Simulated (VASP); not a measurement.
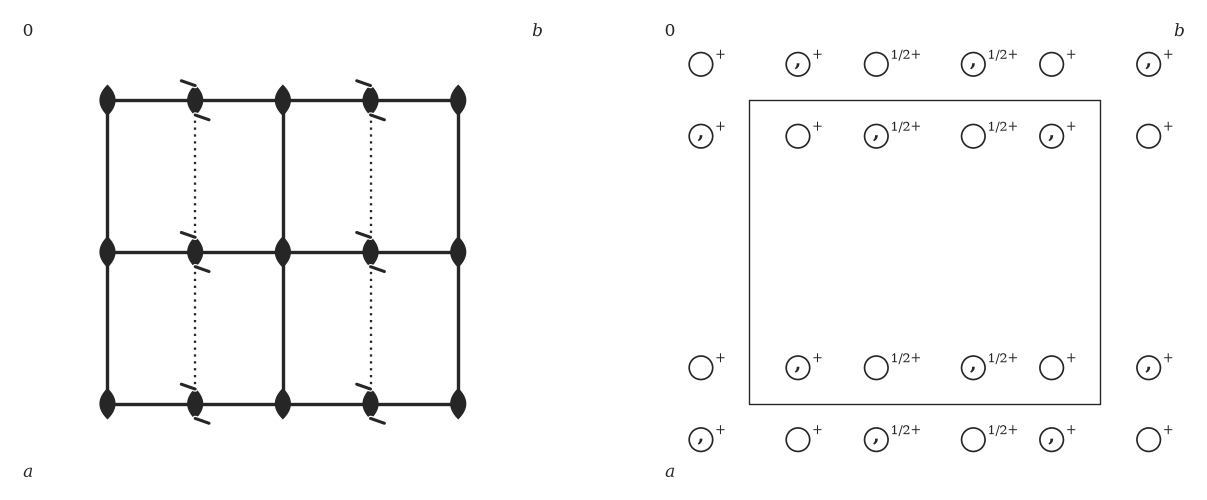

Symmetry elements (left) and general positions (right) of a space group, projected down c, computed from the operations of a computed or model structure of composition PrNiC2.

Graphical symbols as in the International Tables (origin upper left, heights as fractions; handed screw axes are marked by their printed symbols).

A circle is a general position, a comma marks the mirror image, + and − with a fraction give the height (along the projection axis: ½+ is ½ plus the coordinate, − is its negative), and a split circle stands for two positions above each other.

Which space group is it?

Answer. Amm2 (No. 38); A-centred orthorhombic, point group mm2, 8 general positions a cell.

List the elements shown.

Answer. 2₁ axes along c at (0, 1/4), (0, 3/4), (1/2, 1/4), (1/2, 3/4); 2 axes along c at (0, 0), (0, 1/2), (1/2, 0), (1/2, 1/2); mirror planes normal to a, at x = 0, 1/2; mirror planes normal to b, at y = 0, 1/2; c glide planes normal to b, at y = 1/4, 3/4. Heights repeat every half period; positions are (a, b) fractions, modulo 1.

Write the general positions (in any order).

Answer. For each centring vector (0, 0, 0), (0, 1/2, 1/2):
x, y, z
−x, −y, z
−x, y, z
x, −y, z

Time and hardware: the PBE single point behind this (4 atoms in its input) took 22 min on one MPI rank of Intel Xeon Platinum 8488C (Sapphire Rapids). The command was `mpirun -np 1 vasp_std > vasp.out`. The host was shared with other jobs, which can slow a run.
